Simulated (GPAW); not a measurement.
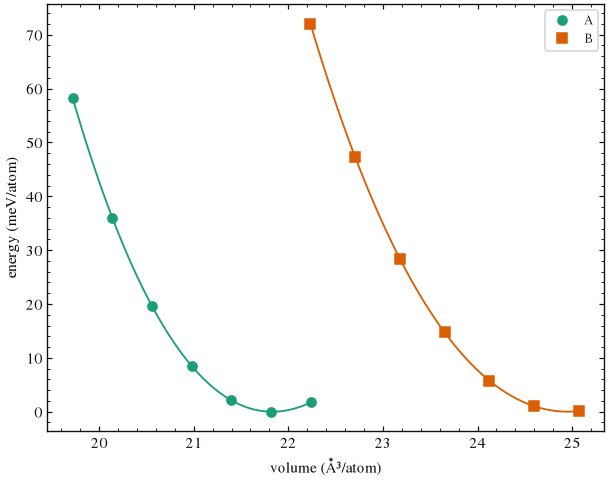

The figure compares two calculations of the energy against volume, each curve from its own zero. The first is for TbS, space group Fm-3m (No. 225).

The cell holds 2 atoms.

Calculation (GPAW 26.7.0): PAW DFT in plane waves, on a grid or in atomic orbitals, collinear spins; energies at scaled volumes of the given cell, shape and fractions fixed, counted from the fit's minimum, third-order Birch-Murnaghan fit. Level: PBE, collinear spin.

- k mesh: 8×8×8
- occupations: Fermi–Dirac
- smearing width: 0.05 eV
- potentials: GPAW PAW data sets (gpaw data 1.2.1)
- wave cutoff: 800 eV
- program settings: basis pw

In the second, S is replaced by Se on all its sites, which gives TbSe in the same structure. The second calculation uses k mesh 8×8×8.

Which of A and B is the second calculation, and what did the change do?

Answer. B. The equilibrium volume rises from 21.83 to 24.95 Å³/atom (+14 %) and the bulk modulus falls from 76.1 to 62.9 GPa (−17 %).

For both, limits of the calculation: compensation charges of f shells cut short; may lie on a higher state.

V0 and the bulk modulus come from third-order Birch–Murnaghan fits.

Run times: of two timed runs behind this (PBE equation of state; inputs of 2 atoms), the shorter took 11 min of wall time and the longer 14 min, on one thread of AMD EPYC 7R43 (Zen 3) or Arm Neoverse V2. The hosts were shared with other jobs, which can slow a run.
